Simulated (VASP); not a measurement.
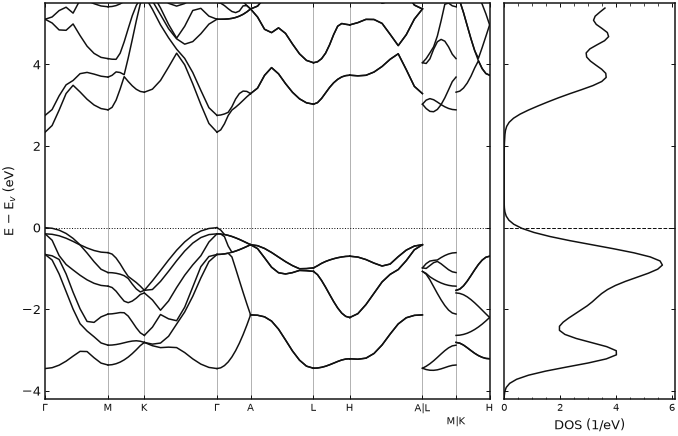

Band structure and density of states. Energies are counted from the top of the valence band. The DOS curve is built from the levels of the k mesh with Gaussians 0.55 eV wide, which also blur the band edges; ripples of that width can come from the mesh.

**What lattice type does the k path imply?**

A hexagonal (primitive) lattice: the path Γ–M–K–Γ–A–L–H–A|L–M|K–H runs through the special points of its Brillouin zone.

Calculation on wurtzite MgTe, space group P6_3mc (No. 186), 4 atoms in the cell; a = 4.520 Å, c = 7.330 Å (hexagonal axes).

Level of theory: LDA, VASP PAW LDA potentials, release 64 (Te, Mg), no spin polarisation, no spin-orbit coupling, 7×7×4 k mesh, 520 eV cutoff, Fermi-Dirac smearing of 0.05 eV; code VASP 6.6.1.

**Is there a gap? Give its size, its kind and where the band edges lie.**

The bands leave a gap. The gap along this path is 2.34 eV and direct: both edges lie at Γ.

**What are the direct gaps at A, Γ and M?**

The direct gaps are 3.70 eV at A, 2.34 eV at Γ and 3.50 eV at M.

**How many bands meet at the valence-band top?**

The top valence level at Γ is a single band, not degenerate (spin aside). The next level lies only 0.15 eV lower.

**Where is the tallest peak of the filled states in the window?**

Within the window shown, the tallest peak of the filled states lies 0.9 eV under the valence-band top, at about 5.7 states per eV and cell.

Spin-orbit coupling is left out, which matters for Te. LDA, GGA and most meta-GGA functionals understate gaps.

Timing: the LDA band structure behind this (4 atoms in its input) needed 2.3 min (wall time) on one MPI rank of Intel Xeon Platinum 8259CL (Skylake/Cascade Lake). The command was `mpirun -np 1 vasp_std > vasp.out`. The host was shared with other jobs.
